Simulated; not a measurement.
NaYbSe2

```yaml
crystal:
  lattice:
    - [2.02840, 1.17110, 6.92400]
    - [-2.02840, 1.17110, 6.92400]
    - [0.00000, -2.34219, 6.92400]
  atoms:
    - { symbol: Yb, position: [0.50000, 0.50000, 0.50000] }
    - { symbol: Se, position: [0.75762, 0.75762, 0.75762] }
    - { symbol: Se, position: [0.24238, 0.24238, 0.24238] }
    - { symbol: Na, position: [0.00000, 0.00000, 0.00000] }
```

Space group R-3m; computed pressure about 2 GPa in this cell; no Hubbard U on the f states.

All numbers below come from Kohn-Sham DFT of a periodic cell, PBE, spin-orbit coupling, built-in PAW.

Core electrons are frozen (PAW), and the valence fields are smoothed inside the atomic spheres.

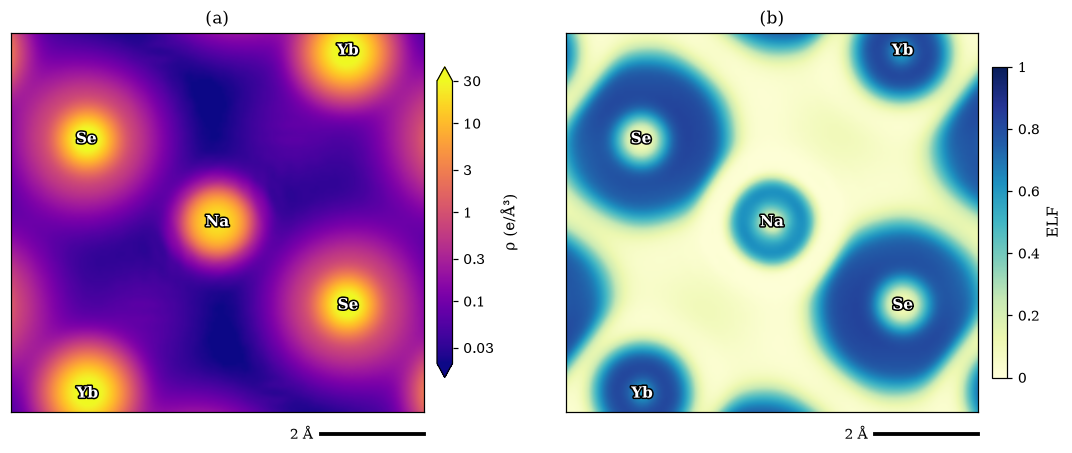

Figure 1. (a) valence pseudo-density; (b) ELF on the (011̄) plane of the calculation cell.

**Describe what can be read from this map.**

- The section cuts through Yb, Se and Na sites.
- Na–Se (3.01 Å): the density is about 0.13 e/Å³ at the midpoint; the ELF is about 0.55 at the midpoint.
- Between the atoms the lowest density in this plane is 0.02 e/Å³.
- The features right at Yb and Na lie inside the PAW spheres, where the map follows smoothed inner orbitals and isn't to be read closely.

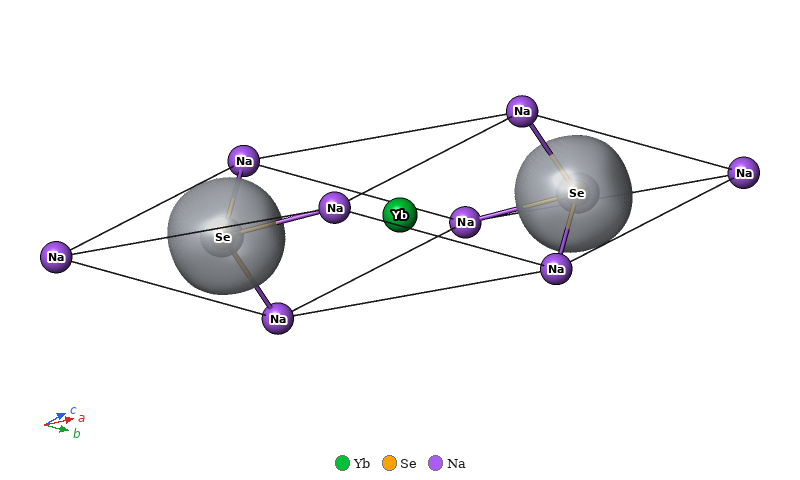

Figure 2. Isosurface of the electron localisation function at 0.6 (grey), seen at an oblique angle. Only the valence region is drawn (cores and ρ < 0.01 e/Å³ removed). Sticks mark near contacts.

**Where are the electrons localised?**

At this value the surface marks out two regions wrapped around Se (the valence shell of each), counted in one cell of 4 atoms. Regions shared between cells count once. Along the contacts the grid gives the following. Yb–Se (2.82 Å): the ELF is about 0.35 at the midpoint.

**Metal or insulator at this level of theory?**

It is metallic or semimetallic at this level of theory: no gap opens; semilocal functionals without U, or without the true magnetic order, often close the gap of such compounds.

Cost: the PBE band structure with spin-orbit coupling behind this (4 atoms in its input) took 6 min of wall time on 2 threads of AMD EPYC 9R45 (Zen 5), with a peak memory of 1.8 GiB. Launch command: `dft run input.yaml --threads 2 --pin off --max-ram 5632MiB --backend cpu --events-out ev --progress --plain --runs-dir out`. The host was shared with other jobs. The program was a development build.
